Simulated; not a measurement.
**HfSi$_{2}$: geometry relaxation (part 2 of 2)**

Continued. System: HfSi$_{2}$ (Cmcm, 6 atoms in the cell). Method: DFT PBE, scalar-relativistic, plane waves, PAW, no spin polarisation; cutoff 420 eV, 10×10×10 k-mesh, Gaussian smearing of 0.1 eV. The structure derives from a Materials Project entry.

Geometry of the input (Å; fractional positions):
```
1.8234  -7.2959  0.0000
1.8234  7.2959  0.0000
0.0000  0.0000  3.6486
Hf 0.8943  0.1057  0.2500
Hf 0.1057  0.8943  0.7500
Si 0.2502  0.7498  0.2500
Si 0.7498  0.2502  0.7500
Si 0.4472  0.5528  0.7500
Si 0.5528  0.4472  0.2500
```

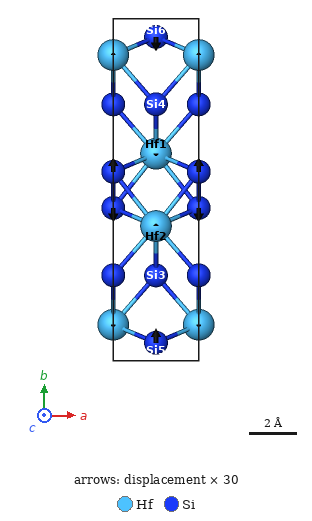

Figure 1. The starting structure with the displacements (without the part carried along by the change of the cell) as black arrows, magnified 30 times (ball-and-stick view of the cell 2 times as large as that of the calculation, set on its symmetry axes, along the c axis). The largest moves relative to the cell, 0.021 Å, are those of Si5 and Si6. Largest moves by element: Si 0.021 Å, Hf 0.004 Å. The volume changes by +1.3 %, with a 3.647 → 3.682 Å (+1.0 %), b 14.592 → 14.595 Å (0.0 %), c 3.649 → 3.659 Å (+0.3 %). Distances before and after: Si5–Si6 2.389 → 2.420 Å, Hf1–Si6 2.946 → 2.970 Å, Hf1–Si3 2.783 → 2.796 Å, Hf1–Si5 2.692 → 2.701 Å. The space group stays Cmcm (No. 63). After 4 geometry steps the energy has fallen by 2.1 meV per atom. Largest force component: 0.2 eV/Å at the start, 0.0017 eV/Å at the end. The pressure goes from 1.98 to 0.00 GPa. A last SCF at the same geometry on a re-selected plane-wave basis shifts the energy by next to nothing (0.0 meV per atom). (Atoms are counted from 1 in the order of the input.)

```
basis re-selected at this cell: Δ(F+E_penalty+E_count) = -2.948e-4 eV, ΔP = +0.003 GPa vs the last step (what re-selecting the basis moved, of the pressure what is left beyond the Pulay correction that the steps carried, after the strain that the cell walked since its last selection, with what the two solves' SCF thresholds leave and, on support functions, any second-order correction that the steps lacked; it is no measure of the basis error at this ecutwfc). This SCF's stress stands 1.07e-2 GPa from its target on what of the cell is left free (relax.cell.stress_tol is 5.00e-2 GPa) and its largest allowed force component is 1.72e-3 eV/Å (relax.f_tol is 5.00e-3 eV/Å): within both
SCF converged after 6 iterations
Free energy (F): -33989.342666 eV
Harris-Foulkes:  -33989.342666 eV  (|F-HF|=1.46e-11)
Internal energy: -33989.335742 eV  (E = F + TS)
E sigma→0 (E₀):  -33989.339204 eV
Entropy (-TS):   -0.006924 eV (-1.154 meV/atom)
Fermi energy:    15.482578 eV
--- Per-component energies (eV) ---
  E_band       = -21.199854
  E_kinetic    = 1016.407743
  E_local      = -13126.774376  (includes V_loc(G=0)·N_el)
  E_nonlocal   = -2386.752933
  E_hartree    = 6181.374412
  E_xc         = -825.463711
  E_vxc        = -726.104001  (∫ρ·V_xc dr)
  E_paw        = -15904.726572  (= ΣΔE_a)
  E_vpaw       = 2839.275053  (= ΣTr[D̂ρ^β])
  E_aug_tail   = 0.000023  (compensation charges beyond the density's cutoff)
  E_ewald      = -8943.400327
  E_smearing   = -0.006924  (= −TS)
  E_closure    = -0.000000  (closes the sum)
  Σ components = -33989.342666   (vs F -33989.342666, Δ=0.00e0)
--- Forces (eV/Å), atoms counted from 1 ---
  atom   1  Hf     0.00000000    -0.00171917     0.00000000
  atom   2  Hf     0.00000000     0.00171917     0.00000000
  atom   3  Si     0.00000000     0.00161474     0.00000000
  atom   4  Si     0.00000000    -0.00161474     0.00000000
  atom   5  Si     0.00000000    -0.00032679     0.00000000
  atom   6  Si     0.00000000     0.00032679     0.00000000
  max |Σ_I F_I| component: 2.17e-19 eV/Å
--- Stress (GPa, compression-positive) ---
        0.010682       0.000000       0.000000
        0.000000      -0.009660       0.000000
        0.000000       0.000000      -0.001123
  P = ⅓ Tr σ = -0.0000 GPa (-0.000 kbar)
--- Band table (eV; the first three rows and the last of 186) ---
  k-point 0: bands = ["-46.5512", "-46.5471", "-15.3623", "-15.2760", "-15.2607", "-15.2466", "-15.2332", "-15.2048", "2.7424", "3.4349", "3.4375", "3.4427", "3.4443", "3.4451", "3.4475", "3.4494", "3.4529", "3.4530", "3.4576", "3.4580", "3.4589", "3.4638", "3.4702", "4.7383", "6.9201", "11.6891", "12.3300", "12.3597", "12.5354", "12.8471", "12.9471", "12.9548", "12.9565", "15.4058", "16.6835", "16.8034", "17.1363", "17.3405", "17.5196", "17.8223", "17.8612"]
  k-point 1: bands = ["-46.5508", "-46.5470", "-15.3590", "-15.2745", "-15.2600", "-15.2569", "-15.2357", "-15.2167", "2.8639", "3.4369", "3.4373", "3.4428", "3.4444", "3.4457", "3.4476", "3.4482", "3.4538", "3.4542", "3.4564", "3.4581", "3.4603", "3.4634", "3.4692", "4.8264", "7.0565", "10.8829", "11.4925", "12.4430", "12.6038", "12.9592", "12.9701", "13.0594", "13.5724", "15.8661", "16.1143", "16.5088", "16.7395", "17.2033", "17.5114", "18.1319", "18.4443"]
  k-point 2: bands = ["-46.5498", "-46.5465", "-15.3508", "-15.2858", "-15.2704", "-15.2581", "-15.2466", "-15.2406", "3.2089", "3.4363", "3.4421", "3.4446", "3.4450", "3.4473", "3.4480", "3.4486", "3.4539", "3.4566", "3.4573", "3.4583", "3.4624", "3.4625", "3.4773", "5.0905", "7.4423", "9.5593", "10.2414", "12.5492", "12.7864", "12.9538", "12.9998", "13.2425", "14.3126", "15.2919", "15.7670", "16.2833", "16.7015", "16.8614", "18.1908", "18.2809", "18.6558"]
  k-point 185: bands = ["-46.5462", "-46.5462", "-15.3639", "-15.3639", "-15.2695", "-15.2695", "-15.2565", "-15.2565", "3.4293", "3.4293", "3.4394", "3.4394", "3.4461", "3.4461", "3.4501", "3.4501", "3.4581", "3.4581", "3.4625", "3.4625", "3.4658", "3.4658", "5.9578", "5.9578", "6.3255", "6.3255", "11.3152", "11.3152", "12.2186", "12.2186", "13.1852", "13.1852", "14.5275", "14.5275", "15.5101", "15.5101", "17.9089", "17.9089", "18.6510", "18.6510", "18.6609"]
--- Relaxed structure (5 steps of the walk, 5 accepted, 1 SCFs on fresh bases) ---
  F+E_penalty+E_count = -33989.34266614 eV   max|allowed force component| = 1.719e-3 eV/Å   (the final SCF, on the basis selected at the relaxed cell)
  cell:  # Å, volume = 98.3226 Å³
    - [1.8410618224604522, -7.297462463345091, 0.0]
    - [1.8410618224604522, 7.297462463345091, 0.0]
    - [0.0, 0.0, 3.659176050545479]
  atoms:
    - { symbol: Hf, position: [0.8945215996158695, 0.10547840038413053, 0.25] }
    - { symbol: Hf, position: [0.10547840038413053, 0.8945215996158695, 0.75] }
    - { symbol: Si, position: [0.25031374848628124, 0.7496862515137188, 0.25] }
    - { symbol: Si, position: [0.7496862515137188, 0.25031374848628124, 0.75] }
    - { symbol: Si, position: [0.445760351754739, 0.5542396482452612, 0.75] }
    - { symbol: Si, position: [0.5542396482452612, 0.445760351754739, 0.25] }
```

Trajectory as extended XYZ (Å, eV, eV/Å), 6 frames, from step=1 to step=6
```
6
Lattice="1.8234 -7.2959 0.0000 1.8234 7.2959 0.0000 0.0000 0.0000 3.6486" Properties=species:S:1:pos:R:3:forces:R:3 step=1 energy=-33989.32954 pressure_GPa=1.98
Hf    1.8234   -5.7530    0.9122    0.0000  -0.0361   0.0000
Hf    1.8234    5.7530    2.7365    0.0000   0.0361   0.0000
Si    1.8234    3.6449    0.9122    0.0000   0.0088   0.0000
Si    1.8234   -3.6449    2.7365    0.0000  -0.0088   0.0000
Si    1.8234    0.7709    2.7365    0.0000   0.2021   0.0000
Si    1.8234   -0.7709    0.9122    0.0000  -0.2021   0.0000
6
Lattice="1.8519 -7.3336 0.0000 1.8519 7.3336 0.0000 0.0000 0.0000 3.6480" Properties=species:S:1:pos:R:3:forces:R:3 step=2 energy=-33989.33595 pressure_GPa=-0.85
Hf    1.8519   -5.7881    0.9120    0.0000   0.0753   0.0000
Hf    1.8519    5.7881    2.7360    0.0000  -0.0753   0.0000
Si    1.8519    3.6597    0.9120    0.0000  -0.0031   0.0000
Si    1.8519   -3.6597    2.7360    0.0000   0.0031   0.0000
Si    1.8519    0.7826    2.7360    0.0000   0.1367   0.0000
Si    1.8519   -0.7826    0.9120    0.0000  -0.1367   0.0000
6
Lattice="1.8404 -7.3046 0.0000 1.8404 7.3046 0.0000 0.0000 0.0000 3.6621" Properties=species:S:1:pos:R:3:forces:R:3 step=3 energy=-33989.34191 pressure_GPa=-0.14
Hf    1.8404   -5.7619    0.9155    0.0000  -0.0140   0.0000
Hf    1.8404    5.7619    2.7466    0.0000   0.0140   0.0000
Si    1.8404    3.6487    0.9155    0.0000  -0.0043   0.0000
Si    1.8404   -3.6487    2.7466    0.0000   0.0043   0.0000
Si    1.8404    0.7863    2.7466    0.0000   0.0551   0.0000
Si    1.8404   -0.7863    0.9155    0.0000  -0.0551   0.0000
6
Lattice="1.8406 -7.3038 0.0000 1.8406 7.3038 0.0000 0.0000 0.0000 3.6575" Properties=species:S:1:pos:R:3:forces:R:3 step=4 energy=-33989.34230 pressure_GPa=0.00
Hf    1.8406   -5.7620    0.9144    0.0000  -0.0070   0.0000
Hf    1.8406    5.7620    2.7431    0.0000   0.0070   0.0000
Si    1.8406    3.6471    0.9144    0.0000   0.0024   0.0000
Si    1.8406   -3.6471    2.7431    0.0000  -0.0024   0.0000
Si    1.8406    0.7930    2.7431    0.0000  -0.0152   0.0000
Si    1.8406   -0.7930    0.9144    0.0000   0.0152   0.0000
6
Lattice="1.8411 -7.2975 0.0000 1.8411 7.2975 0.0000 0.0000 0.0000 3.6592" Properties=species:S:1:pos:R:3:forces:R:3 step=5 energy=-33989.34237 pressure_GPa=-0.00
Hf    1.8411   -5.7580    0.9148    0.0000  -0.0018   0.0000
Hf    1.8411    5.7580    2.7444    0.0000   0.0018   0.0000
Si    1.8411    3.6442    0.9148    0.0000   0.0016   0.0000
Si    1.8411   -3.6442    2.7444    0.0000  -0.0016   0.0000
Si    1.8411    0.7916    2.7444    0.0000  -0.0003   0.0000
Si    1.8411   -0.7916    0.9148    0.0000   0.0003   0.0000
6
Lattice="1.8411 -7.2975 0.0000 1.8411 7.2975 0.0000 0.0000 0.0000 3.6592" Properties=species:S:1:pos:R:3:forces:R:3 step=6 energy=-33989.34267 pressure_GPa=-0.00
Hf    1.8411   -5.7580    0.9148    0.0000  -0.0017   0.0000
Hf    1.8411    5.7580    2.7444    0.0000   0.0017   0.0000
Si    1.8411    3.6442    0.9148    0.0000   0.0016   0.0000
Si    1.8411   -3.6442    2.7444    0.0000  -0.0016   0.0000
Si    1.8411    0.7916    2.7444    0.0000  -0.0003   0.0000
Si    1.8411   -0.7916    0.9148    0.0000   0.0003   0.0000
```

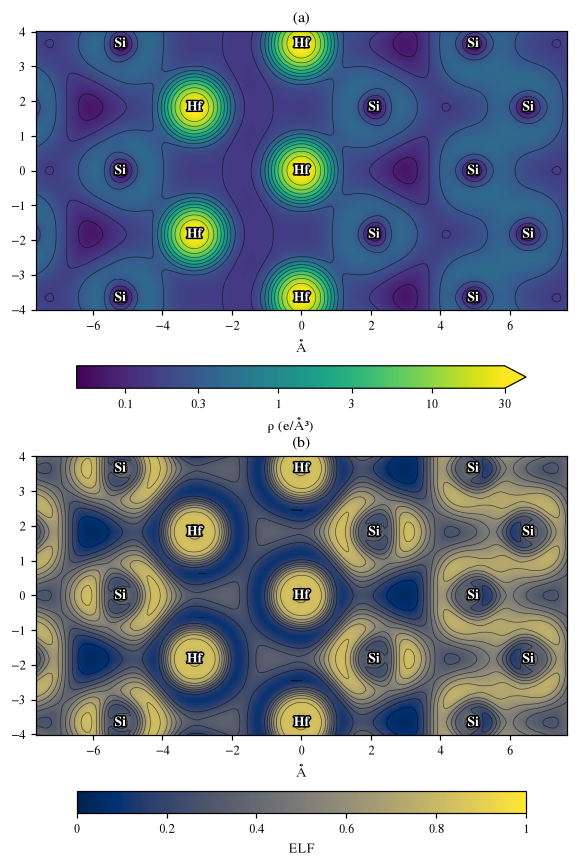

Figure 2. (a) valence charge density (pseudo); (b) ELF on the (100) plane of the conventional cell. Atoms in the plane: Hf and Si. Si–Si (2.42 Å): the density is about 0.43 e/Å³ at the midpoint, a local maximum along the line; the ELF peaks at about 0.70 between the atoms (localised, shared-pair bonding). Hf–Si (2.80 Å): ρ at the midpoint is about 0.29 e/Å³; the ELF is about 0.40 at the midpoint; a polar contact without a shared pair, in a metal. Away from the nuclei the density in this plane falls to 0.07 e/Å³ at its lowest. The strong features right at Hf lie inside the PAW spheres (semicore, d or f shells) and say nothing about bonding. The plotted fields are those of the smooth pseudo-waves, so they aren't physical inside the PAW spheres.

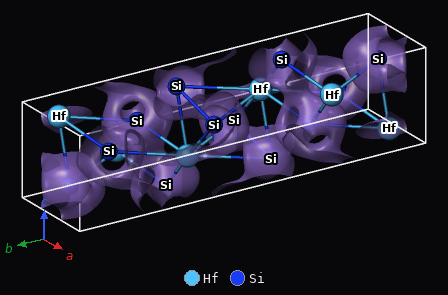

Figure 3. Isosurface of the electron localisation function at 0.65 (purple), seen at an oblique angle. Only the valence region is drawn (cores and ρ < 0.01 e/Å³ removed). Sticks mark near contacts. The outline is the cell set on symmetry axes. Hf–Si (2.70 Å): the ELF is about 0.35 at the midpoint (no shared pair; the contact is polar).

Key numbers

```json
{"quantity": "outcome", "value": "converged"}
{"quantity": "space group (tolerance 0.01 Å)", "value": "Cmcm (63)"}
{"quantity": "electrons treated", "value": "68"}
{"quantity": "free energy", "value": "−33989.3427 eV"}
{"quantity": "Fermi energy", "value": "15.483 eV"}
{"quantity": "gap on the k-point mesh", "value": "none (metallic)"}
{"quantity": "pressure", "value": "0.00 GPa"}
{"quantity": "final volume", "value": "98.32 Å³"}
{"quantity": "largest force (length of the vector) at the end", "value": "0.002 eV/Å"}
{"quantity": "final cell", "value": "a = 7.526 Å, b = 7.526 Å, c = 3.659 Å, α = 90.00°, β = 90.00°, γ = 151.68°"}
{"quantity": "hardware", "value": "4 threads of Arm Neoverse N1, 80 GiB of memory available, shared host"}
{"quantity": "wall time", "value": "2.1 min (CPU time 8.2 min)"}
{"quantity": "peak memory", "value": "0.84 GiB"}
```

Spin–orbit coupling is left out, which matters for Hf.
